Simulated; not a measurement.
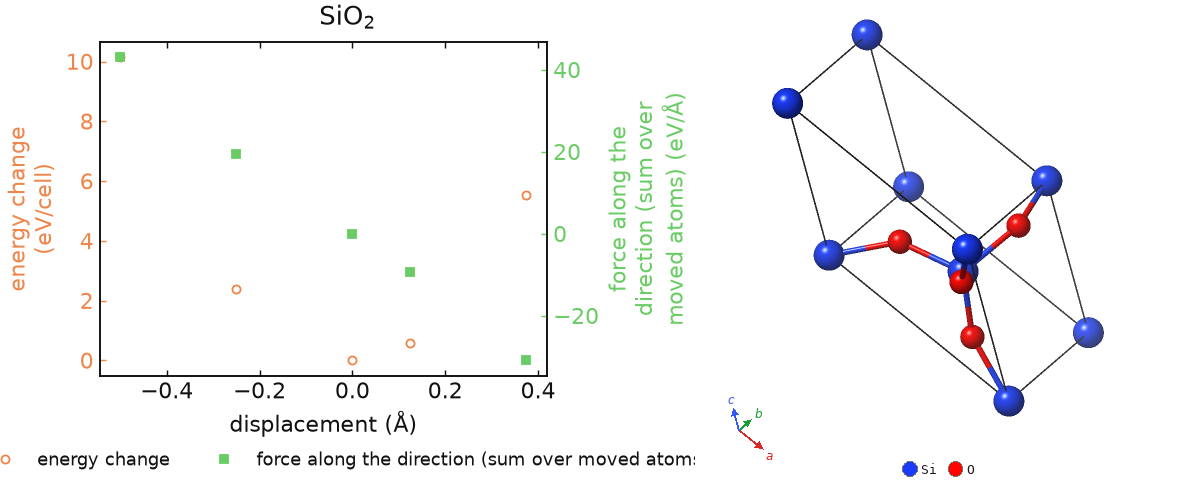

The figure shows the energy change and force along the direction (sum over moved atoms) against displacement for SiO₂, space group I-42d (No. 122). The cell is drawn beside the plot.

Structure:
```
CELL_PARAMETERS angstrom
-2.47324 2.47324 3.65636
2.47324 -2.47324 3.65636
2.47324 2.47324 -3.65636
ATOMIC_POSITIONS crystal
Si 0.00000 0.00000 0.00000
Si 0.75000 0.25000 0.50000
O 0.97317 0.62500 0.84817
O 0.37500 0.22317 0.34817
O 0.77683 0.12500 0.15183
O 0.87500 0.02683 0.65183
```

Calculation: all atoms of one element of a crystal moved along a line, all else fixed, by plane-wave density functional theory with PAW datasets, free energies less that of the undisturbed cell; scalar-relativistic. Level: r2SCAN, no spin polarisation.

- wave cutoff: 500 eV
- k mesh: 6×6×6
- occupations: Gaussian
- smearing width: 0.05 eV
- k shift: (0, 0, 0) (mesh steps)
- start: relaxed
- moved element: O
- direction: (0.7071, −0.7071, 0) (Cartesian unit vector)

### Is the given structure stable along this path?

Yes: the energy rises on both sides of the starting structure, which is therefore a minimum along this path.

### How does the force along the direction (sum over moved atoms) vary with displacement?

It falls from 43.1 eV/Å at displacement −0.500 Å to −30.9 eV/Å at 0.375 Å, and changes sign near 0.00 Å.

Cost: 5 of the runs behind this (r2SCAN single point; inputs of 6 atoms) needed 24 to 72 s of wall time each (median 54 s), on one thread of Intel Xeon at 2.5 GHz (Skylake/Cascade Lake). Launch command: `dft run input.yaml --threads 1 --pin off --max-ram 2560MiB --backend cpu --events-out ev --progress --plain --runs-dir out`. The hosts were shared with other jobs. The program was a development build.
